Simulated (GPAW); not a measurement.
# MoS2 (P-3m1) in GPAW: a series of runs

One crystal, MoS2, is run at these levels: PBEsol; tasks: relaxation of cell and atoms.

Program: GPAW 26.7.0. These are calculated values, not measurements. Logs are shortened: lines on timing, memory, paths and dates and some standing lists are left out, and cuts for length are marked. The log counts tension as positive stress, the text compression.

**1. Starting point**

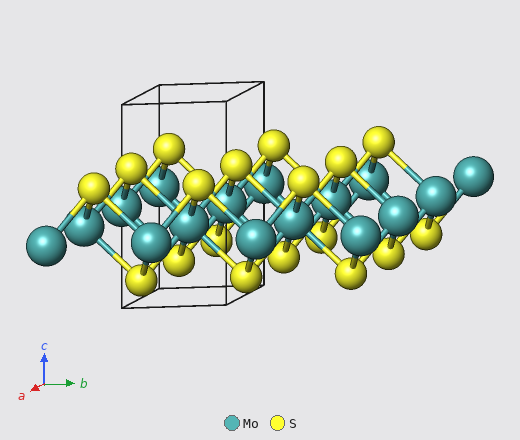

The structure, seen slightly off an axis (molybdenum teal, sulfur yellow).

Measurements of this composition are mostly on another form, of space group No. 194.

**2. Relaxation of cell and atoms, PBEsol, target pressure 10 GPa, at which the enthalpy is minimised**

Contents of run.py:

```python
from ase import Atoms
from ase.filters import FrechetCellFilter
from ase.io import write
from ase.optimize import BFGS
from ase.units import GPa
from gpaw import GPAW, PW, setup_paths

setup_paths.insert(0, '.')

atoms = Atoms(['Mo', 'S', 'S'],
              cell=[[3.2274645616, 0.0, 0.0],
                    [-1.6137322808, 2.7950663001, 0.0],
                    [0.0, 0.0, 6.31247342]],
              scaled_positions=[[0.0, 0.0, 0.5],
                                [0.6666666667, 0.3333333333, 0.74468068],
                                [0.3333333333, 0.6666666667, 0.25531932]],
              pbc=True)

calc = GPAW(mode=PW(600),
            xc='PBEsol',
            kpts={'size': (7, 7, 3), 'gamma': True},
            occupations={'name': 'fermi-dirac', 'width': 0.05},
            nbands=25,
            convergence={'density': 1e-05, 'forces': 0.0001},
            maxiter=150,
            txt='gpaw.txt')
atoms.calc = calc
opt = BFGS(FrechetCellFilter(atoms, scalar_pressure=10 * GPa), trajectory='relax.traj', logfile='-')
done = opt.run(fmax=0.02, steps=60)
calc.write('gs.gpw')
write('result.traj', atoms)
print('Converged:', done)
print('Cell:', atoms.cell.cellpar().round(4))
print('Volume:', round(atoms.get_volume(), 4))
print(atoms.get_scaled_positions().round(5))
```

Potentials or basis: PAW data sets generated in the run's folder for this functional, pw.

Run with:

```sh
gpaw-setup -f PBEsol Mo S
OMP_NUM_THREADS=1 python run.py
```

gpaw.txt:

```text
__  _  _
 | _ |_)|_||  |
 |__||  | ||/\| - 26.7.0

Input parameters:
  mode=PW(ecut=600.0),
  convergence={'density': 1e-05, 'forces': 0.0001},
  kpts=MonkhorstPack(size=(7, 7, 3), gamma=True),
  maxiter=150,
  nbands=25,
  occupations=Occupations(name='fermi-dirac', width=0.05),
  xc=XC(name='PBEsol')

Diagonalizing LCAO Hamiltonian
Converting LCAO to pw mode

            S

       Mo
         S

Atoms  # Å, Bohr magnetons
|   | symbol |         x |        y |        z |    initial magnetic moments |
|---|--------|-----------|----------|----------|-----------------------------|
| 0 |     Mo |  0.000000 | 0.000000 | 3.156237 | ( 0.0000,  0.0000,  0.0000) |
| 1 |      S |  1.613732 | 0.931689 | 4.700777 | ( 0.0000,  0.0000,  0.0000) |
| 2 |      S | -0.000000 | 1.863378 | 1.611696 | ( 0.0000,  0.0000,  0.0000) |

Unit cell  # Å
| periodic |         x |        y |        z |  lengths |     angles |
|----------|-----------|----------|----------|----------|------------|
|      yes |  3.227465 | 0.000000 | 0.000000 | 3.227465 |  90.000000 |
|      yes | -1.613732 | 2.795066 | 0.000000 | 3.227465 |  90.000000 |
|      yes |  0.000000 | 0.000000 | 6.312473 | 6.312473 | 120.000000 |
[... 219 lines left out ...]
Forces  # eV/Ang
|        x |        y |        z |
|----------|----------|----------|
|  0.00000 |  0.00000 |  0.00000 |  # Mo   0
| -0.00000 |  0.00000 | -0.00148 |  # S    1
|  0.00000 | -0.00000 |  0.00148 |  # S    2

Interpolating wave functions to new cell

            S

       Mo
         S

Atoms  # Å, Bohr magnetons
|   | symbol |         x |         y |        z |    initial magnetic moments |
|---|--------|-----------|-----------|----------|-----------------------------|
| 0 |     Mo |  0.000000 | -0.000000 | 3.136590 | ( 0.0000,  0.0000,  0.0000) |
| 1 |      S |  1.600650 |  0.924135 | 4.671495 | ( 0.0000,  0.0000,  0.0000) |
| 2 |      S | -0.000000 |  1.848271 | 1.601685 | ( 0.0000,  0.0000,  0.0000) |

Unit cell  # Å
| periodic |         x |         y |         z |  lengths |     angles |
|----------|-----------|-----------|-----------|----------|------------|
|      yes |  3.201299 | -0.000000 |  0.000000 | 3.201299 |  90.000000 |
|      yes | -1.600650 |  2.772406 | -0.000000 | 3.201299 |  90.000000 |
|      yes |  0.000000 | -0.000000 |  6.273181 | 6.273181 | 120.000000 |

Number of symmetries: 12
Symmetry operations  # r_c * U_cc + t_c -> r_c
|    | kind |            matrix            |
|----|------|------------------------------|
|  0 |  σ   |  1, 1, 0,  0,-1, 0,  0, 0, 1 |
|  1 |  S6  |  1, 1, 0, -1, 0, 0,  0, 0,-1 |
|  2 |  E   |  1, 0, 0,  0, 1, 0,  0, 0, 1 |
|  3 |  C2  |  1, 0, 0, -1,-1, 0,  0, 0,-1 |
|  4 |  C2  |  0, 1, 0,  1, 0, 0,  0, 0,-1 |
|  5 |  C3  |  0, 1, 0, -1,-1, 0,  0, 0, 1 |
|  6 |  S6  |  0,-1, 0,  1, 1, 0,  0, 0,-1 |
|  7 |  σ   |  0,-1, 0, -1, 0, 0,  0, 0, 1 |
|  8 |  σ   | -1, 0, 0,  1, 1, 0,  0, 0, 1 |
|  9 |  i   | -1, 0, 0,  0,-1, 0,  0, 0,-1 |
| 10 |  C3  | -1,-1, 0,  1, 0, 0,  0, 0, 1 |
| 11 |  C2  | -1,-1, 0,  0, 1, 0,  0, 0,-1 |
[... 134 lines left out ...]
SCF iterations
|iter     | |      energy | eigst |  dens |force |
|---------|-|-------------|-------|-------|------|
|iter:   1| |  -22.893054 | -1.24 |       |      |
|iter:   2| |  -22.884073 | -3.27 | -1.80 |      |
|iter:   3| |  -22.859522 | -3.36 | -1.85 |      |
|iter:   4| |  -22.854582 | -3.57 | -2.22 |      |
|iter:   5| |  -22.854638c| -5.00 | -2.96 |      |
|iter:   6| |  -22.854742c| -5.41 | -3.25 |      |
|iter:   7| |  -22.854749c| -6.34 | -3.73 |      |
|iter:   8| |  -22.854749c| -7.98c| -4.47 |      |
|iter:   9| |  -22.854749c| -8.16c| -5.02c|      |
|iter:  10| |  -22.854749c| -8.91c| -6.06c|-3.99 |
|iter:  11| |  -22.854749c| -9.58c| -6.49c|-4.40c|

Converged in 11 steps
Energy contributions relative to reference atoms: (reference = -131755.109894)

Energy contributions:
  Kinetic:          -1.690173
  Coulomb:          -4.167712
  Zero:             -0.122870
  External:          0.000000
  Xc:              -16.866149
  Entropy:          -0.015689
  Spinorbit:         0.000000
  ----------------------------
  Free energy:     -22.862593
  Extrapolated:    -22.854749

dipole moment: (-6.001321, -10.394593, 0.000002)  # |e|*Ang
[... 47 lines left out ...]
       Mo
         S

Atoms  # Å, Bohr magnetons
|   | symbol |         x |        y |        z |    initial magnetic moments |
|---|--------|-----------|----------|----------|-----------------------------|
| 0 |     Mo |  0.000000 | 0.000000 | 3.067958 | ( 0.0000,  0.0000,  0.0000) |
| 1 |      S |  1.550871 | 0.895396 | 4.589484 | ( 0.0000,  0.0000,  0.0000) |
| 2 |      S | -0.000000 | 1.790791 | 1.546433 | ( 0.0000,  0.0000,  0.0000) |

Unit cell  # Å
| periodic |         x |         y |        z |  lengths |     angles |
|----------|-----------|-----------|----------|----------|------------|
|      yes |  3.101741 |  0.000000 | 0.000000 | 3.101741 |  90.000000 |
|      yes | -1.550871 |  2.686187 | 0.000000 | 3.101741 |  90.000000 |
|      yes |  0.000000 | -0.000000 | 6.135917 | 6.135917 | 120.000000 |

Number of symmetries: 12
Symmetry operations  # r_c * U_cc + t_c -> r_c
|    | kind |            matrix            |
|----|------|------------------------------|
|  0 |  σ   |  1, 1, 0,  0,-1, 0,  0, 0, 1 |
|  1 |  S6  |  1, 1, 0, -1, 0, 0,  0, 0,-1 |
|  2 |  E   |  1, 0, 0,  0, 1, 0,  0, 0, 1 |
|  3 |  C2  |  1, 0, 0, -1,-1, 0,  0, 0,-1 |
|  4 |  C2  |  0, 1, 0,  1, 0, 0,  0, 0,-1 |
|  5 |  C3  |  0, 1, 0, -1,-1, 0,  0, 0, 1 |
|  6 |  S6  |  0,-1, 0,  1, 1, 0,  0, 0,-1 |
|  7 |  σ   |  0,-1, 0, -1, 0, 0,  0, 0, 1 |
|  8 |  σ   | -1, 0, 0,  1, 1, 0,  0, 0, 1 |
|  9 |  i   | -1, 0, 0,  0,-1, 0,  0, 0,-1 |
| 10 |  C3  | -1,-1, 0,  1, 0, 0,  0, 0, 1 |
| 11 |  C2  | -1,-1, 0,  0, 1, 0,  0, 0,-1 |
[... 1176 lines left out ...]
No gap
No difference between direct/indirect transitions

Stress tensor  # eV/Ang^3
|         x |         y |         z |
|-----------|-----------|-----------|
| -0.073654 | -0.000000 |  0.000000 |
|  0.000000 | -0.073654 |  0.000000 |
|  0.000000 |  0.000000 | -0.030145 |

Forces  # eV/Ang
|        x |       y |        z |
|----------|---------|----------|
|  0.00000 | 0.00000 |  0.00000 |  # Mo   0
|  0.00000 | 0.00000 |  0.10103 |  # S    1
| -0.00000 | 0.00000 | -0.10103 |  # S    2

Interpolating wave functions to new cell

            S

       Mo
         S

Atoms  # Å, Bohr magnetons
|   | symbol |         x |        y |        z |    initial magnetic moments |
|---|--------|-----------|----------|----------|-----------------------------|
| 0 |     Mo |  0.000000 | 0.000000 | 2.919758 | ( 0.0000,  0.0000,  0.0000) |
| 1 |      S |  1.508063 | 0.870681 | 4.564100 | ( 0.0000,  0.0000,  0.0000) |
| 2 |      S | -0.000000 | 1.741361 | 1.275416 | ( 0.0000,  0.0000,  0.0000) |

Unit cell  # Å
| periodic |         x |        y |        z |  lengths |     angles |
|----------|-----------|----------|----------|----------|------------|
|      yes |  3.016126 | 0.000000 | 0.000000 | 3.016126 |  90.000000 |
|      yes | -1.508063 | 2.612042 | 0.000000 | 3.016126 |  90.000000 |
|      yes |  0.000000 | 0.000000 | 5.839516 | 5.839516 | 120.000000 |
[... 722 lines left out ...]
       Mo
         S

Atoms  # Å, Bohr magnetons
|   | symbol |         x |        y |        z |    initial magnetic moments |
|---|--------|-----------|----------|----------|-----------------------------|
| 0 |     Mo | -0.000000 | 0.000000 | 2.677474 | ( 0.0000,  0.0000,  0.0000) |
| 1 |      S |  1.548911 | 0.894264 | 4.260253 | ( 0.0000,  0.0000,  0.0000) |
| 2 |      S | -0.000000 | 1.788528 | 1.094695 | ( 0.0000,  0.0000,  0.0000) |

Unit cell  # Å
| periodic |         x |         y |        z |  lengths |     angles |
|----------|-----------|-----------|----------|----------|------------|
|      yes |  3.097821 | -0.000000 | 0.000000 | 3.097821 |  90.000000 |
|      yes | -1.548911 |  2.682792 | 0.000000 | 3.097821 |  90.000000 |
|      yes | -0.000000 |  0.000000 | 5.354949 | 5.354949 | 120.000000 |

Number of symmetries: 12
Symmetry operations  # r_c * U_cc + t_c -> r_c
|    | kind |            matrix            |
|----|------|------------------------------|
|  0 |  σ   |  1, 1, 0,  0,-1, 0,  0, 0, 1 |
|  1 |  S6  |  1, 1, 0, -1, 0, 0,  0, 0,-1 |
|  2 |  E   |  1, 0, 0,  0, 1, 0,  0, 0, 1 |
|  3 |  C2  |  1, 0, 0, -1,-1, 0,  0, 0,-1 |
|  4 |  C2  |  0, 1, 0,  1, 0, 0,  0, 0,-1 |
|  5 |  C3  |  0, 1, 0, -1,-1, 0,  0, 0, 1 |
|  6 |  S6  |  0,-1, 0,  1, 1, 0,  0, 0,-1 |
|  7 |  σ   |  0,-1, 0, -1, 0, 0,  0, 0, 1 |
|  8 |  σ   | -1, 0, 0,  1, 1, 0,  0, 0, 1 |
|  9 |  i   | -1, 0, 0,  0,-1, 0,  0, 0,-1 |
| 10 |  C3  | -1,-1, 0,  1, 0, 0,  0, 0, 1 |
| 11 |  C2  | -1,-1, 0,  0, 1, 0,  0, 0,-1 |
[... 213 lines left out ...]
       Mo
         S

Atoms  # Å, Bohr magnetons
|   | symbol |         x |        y |        z |    initial magnetic moments |
|---|--------|-----------|----------|----------|-----------------------------|
| 0 |     Mo | -0.000000 | 0.000000 | 2.670803 | ( 0.0000,  0.0000,  0.0000) |
| 1 |      S |  1.553973 | 0.897187 | 4.235581 | ( 0.0000,  0.0000,  0.0000) |
| 2 |      S | -0.000000 | 1.794374 | 1.106026 | ( 0.0000,  0.0000,  0.0000) |

Unit cell  # Å
| periodic |         x |        y |         z |  lengths |     angles |
|----------|-----------|----------|-----------|----------|------------|
|      yes |  3.107947 | 0.000000 | -0.000000 | 3.107947 |  90.000000 |
|      yes | -1.553973 | 2.691561 |  0.000000 | 3.107947 |  90.000000 |
|      yes | -0.000000 | 0.000000 |  5.341606 | 5.341606 | 120.000000 |

Number of symmetries: 12
Symmetry operations  # r_c * U_cc + t_c -> r_c
|    | kind |            matrix            |
|----|------|------------------------------|
|  0 |  σ   |  1, 1, 0,  0,-1, 0,  0, 0, 1 |
|  1 |  S6  |  1, 1, 0, -1, 0, 0,  0, 0,-1 |
|  2 |  E   |  1, 0, 0,  0, 1, 0,  0, 0, 1 |
|  3 |  C2  |  1, 0, 0, -1,-1, 0,  0, 0,-1 |
|  4 |  C2  |  0, 1, 0,  1, 0, 0,  0, 0,-1 |
|  5 |  C3  |  0, 1, 0, -1,-1, 0,  0, 0, 1 |
|  6 |  S6  |  0,-1, 0,  1, 1, 0,  0, 0,-1 |
|  7 |  σ   |  0,-1, 0, -1, 0, 0,  0, 0, 1 |
|  8 |  σ   | -1, 0, 0,  1, 1, 0,  0, 0, 1 |
|  9 |  i   | -1, 0, 0,  0,-1, 0,  0, 0,-1 |
| 10 |  C3  | -1,-1, 0,  1, 0, 0,  0, 0, 1 |
| 11 |  C2  | -1,-1, 0,  0, 1, 0,  0, 0,-1 |
[... 194 lines left out ...]
Stress tensor  # eV/Ang^3
|         x |         y |         z |
|-----------|-----------|-----------|
| -0.061556 |  0.000000 |  0.000000 |
|  0.000000 | -0.061556 |  0.000000 |
|  0.000000 |  0.000000 | -0.063493 |

Forces  # eV/Ang
|        x |        y |        z |
|----------|----------|----------|
|  0.00000 |  0.00000 |  0.00000 |  # Mo   0
| -0.00000 |  0.00000 |  0.01410 |  # S    1
|  0.00000 | -0.00000 | -0.01410 |  # S    2

# Writing to gs.gpw (mode='')
```

Wall time 3.6 min (1 thread of Arm Neoverse V1, shared host); peak memory 0.27 GiB.

Results:

| Property | Result |
| --- | --- |
| Free energy | -22.7152 eV |
| Relaxed volume | 14.89 Å³/atom |
| Relaxed cell | a = 3.108 Å, b = 3.108 Å, c = 5.342 Å, α = 90.00°, β = 90.00°, γ = 120.00° |
| Space group after relaxing | P-3m1 (No. 164) |
| Energy change on relaxing (the enthalpy is what falls) | +42.9 meV/atom |
| Ionic steps | 12 |
| Pressure after relaxing | 10.0 GPa |
| Largest force after relaxing | 0.014 eV/Å |
| Band gap on the k mesh | none (metal or under the smearing width) |

Forces in eV/Å, atoms in the order of the input:
```
Mo   0.000  0.000  0.000
S    0.000  0.000  0.014
S    0.000  0.000 -0.014
```

The path:
```tsv
step	energy change (eV)	largest force (eV/Å)	pressure (GPa)	volume (Å³)
1	0.0000	0.0015	-3.31	56.94
2	-0.0156	0.3472	-0.33	55.68
3	0.0879	1.4714	11.33	51.12
4	0.0944	1.3994	12.25	50.08
5	0.2348	0.0751	13.18	45.64
6	0.0949	0.1877	9.66	47.42
7	0.1000	0.1010	9.48	47.24
8	0.1356	0.3193	8.85	46.01
9	0.1548	0.4533	8.69	45.20
10	0.1779	0.4356	8.97	44.11
11	0.1435	0.2442	9.18	44.50
12	0.1287	0.0141	9.97	44.68
```

Final structure:
```xyz
3
Lattice="3.1079 0.0000 0.0000 -1.5540 2.6916 0.0000 0.0000 0.0000 5.3416" Properties=species:S:1:pos:R:3 pbc="T T T"
Mo    0.0000    0.0000    2.6708
S     1.5540    0.8972    4.2356
S     0.0000    1.7944    1.1060
```

Levels at points of the mesh, in eV from the Fermi level:
```csv
k point,band 11,band 12,band 13,band 14,band 15,band 16
"(0.00, 0.00, 0.00)",-0.88,-0.88,-0.18,0.07,0.07,2.66
```

Caveat: the grids may change between steps; the volume moved by over 15 % within the run, which can make the end points rough; this functional lacks dispersion, which binds the layers, so pressure and spacing across them come out too large. Zero-point motion and thermal expansion aren't in these numbers.

(Continued in part 2 of 2.)
